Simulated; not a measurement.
# Calculations on YTl

**1. Relaxation**

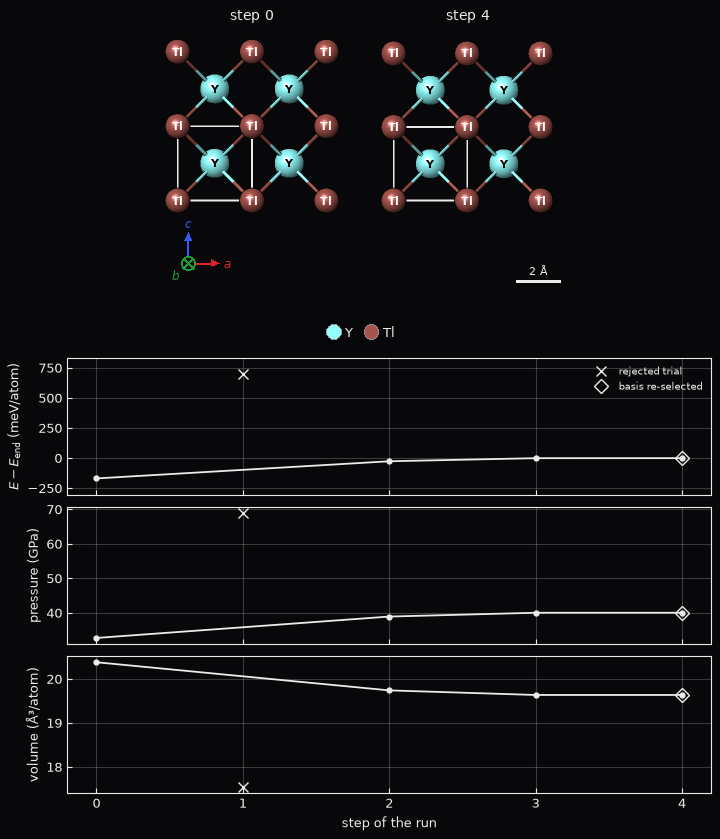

First and last geometry of a relaxation of crystalline YTl (set up in Pm-3m), with the history of the run. A ball-and-stick model of the cell of the calculation, repeated 2 × 1 × 2 with one cell outlined, seen along the b axis.

Case: relaxed at 40 GPa.

The calculation used DFT PBE, scalar-relativistic, plane waves, PAW. Set-up: plane-wave cutoff 420 eV; k-point mesh 12 × 12 × 12; occupations gaussian; smearing width 0.1 eV; target pressure 40 GPa; no spin polarisation; cell and atoms relaxed; force threshold 0.008 eV/Å; at most 50 steps.

### Did the run converge, and what did it change?

It converged. No atom moves by more than 0.005 Å relative to the cell. Cell: a = b = c 3.442 → 3.399 Å (−1.2 %). Volume −3.7 %. Among the contacts that change: Y–Y 3.442 → 3.399 Å, Tl–Y 2.980 → 2.944 Å. The space group stays Pm-3m (No. 221). Over 2 accepted moves (4 points after the start) the energy rises by 169 meV per atom. With the target pressure of 40 GPa, the enthalpy E + pV changes by −17.2 meV per atom. All forces vanish by symmetry, so only the cell relaxes. The pressure goes from 32.76 to 40.06 GPa. The line search rejected the trial step at point 1 of the run, counted from 0. The SCF was repeated once at an unchanged geometry on a basis and grid sized afresh for the cell, which shifted the energy by 0.2 meV per atom at most. The run took about 13 core-seconds on a shared host.

**2. Relaxation**

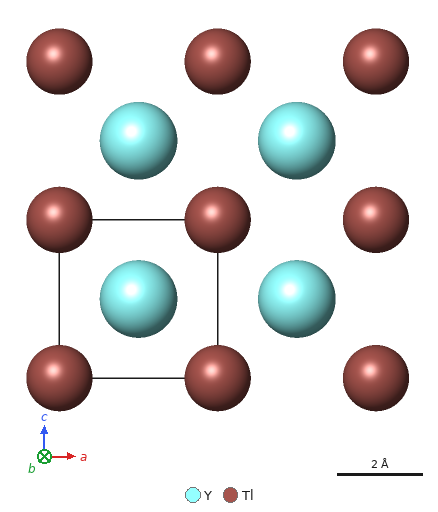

A crystal of YTl (set up in Pm-3m), before the relaxation. The picture is a spheres-only view of the cell of the calculation, repeated 2 × 1 × 2 with one cell outlined, seen along the b axis.

The calculation used an electronic-structure code, DFT r2SCAN, scalar-relativistic, plane waves, PAW.

Input
```yaml
crystal:
  lattice:
    - [3.751, 0.0, 0.0]
    - [0.0, 3.751, 0.0]
    - [0.0, 0.0, 3.751]
  atoms:
    - { symbol: "Y", position: [0.5, 0.5, 0.5] }
    - { symbol: Tl, position: [0.0, 0.0, 0.0] }
basis:
  ecutwfc: 500
kpoints:
  mp_grid: { grid: [12, 12, 12] }
hamiltonian:
  xc: r2scan
scf:
  occupations: { method: gaussian, width: 0.1 }
output:
  forces: true
  stress: true
  eigenvalues: true
relax:
  adjacent_minimum: "off"
  f_tol: 0.005
  max_steps: 80
  cell: { stress_tol: 0.05 }
```

### Predict the outcome.

The energy falls by 3.1 meV per atom in 2 accepted moves (3 points after the start). All forces vanish by symmetry, so only the cell relaxes. Pressure: 1.57 GPa at the start and −0.03 GPa at the end. The SCF was repeated once at an unchanged geometry on a basis and grid sized afresh for the cell, which shifted the energy by 0.1 meV per atom at most. The atoms keep their places relative to the cell (all moves are under 0.005 Å). Cell: a = b = c 3.751 → 3.782 Å (+0.8 %). Volume +2.5 %. Some distances before and after: Y1–Tl2 3.248 → 3.275 Å. The space group stays Pm-3m (No. 221). The run took about 40 core-seconds on a shared host.

History of the run:

```csv
step,"E − E(0), meV/atom","pressure, GPa","volume, Å³/atom",note
0,0.00,1.57,26.388,
1,-2.23,-0.73,27.364,
2,-3.02,-0.03,27.046,
3,-3.09,-0.03,27.046,"same geometry, new basis"
```

**3. A change**

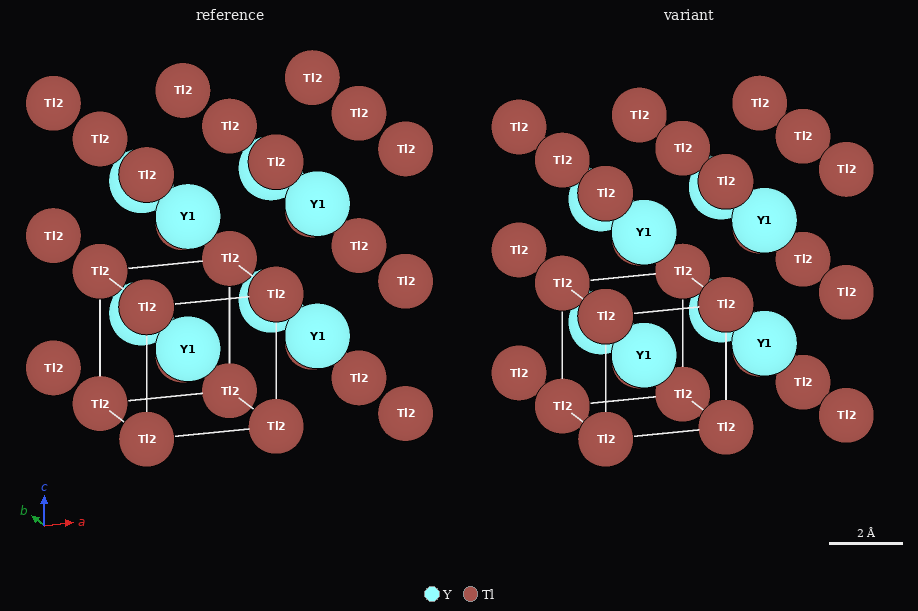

Left: crystalline YTl (set up in Pm-3m). Right: the same structure after one change, at the same scale. Style: spheres-only. Shown: the cell of the calculation, repeated 2 × 2 × 2 with one cell outlined, slightly off an axis.

Computed with DFT PBE, scalar-relativistic, plane waves, PAW. Set-up: plane-wave cutoff 420 eV; k-point mesh 12 × 12 × 12; occupations gaussian; smearing width 0.1 eV; no spin polarisation.

The crystal is put under a hydrostatic pressure of 20 GPa. Cell and atoms are relaxed at that pressure.

**How do the computed properties respond?**

The energy rises by 272 meV per atom. Pressure: 0.0 GPa before, 20.0 GPa after. The volume changes by −19.7 %, with a = b = c 3.803 → 3.535 Å (−7.0 %). The atoms keep their places relative to the cell (all moves are under 0.005 Å). Some distances before and after: Tl–Y 3.293 → 3.061 Å. The space group stays Pm-3m (No. 221).

Hardware used for the timed runs behind this: one thread of Arm Neoverse V1 (where recorded). Some machines were shared with other jobs. The program was a development build.
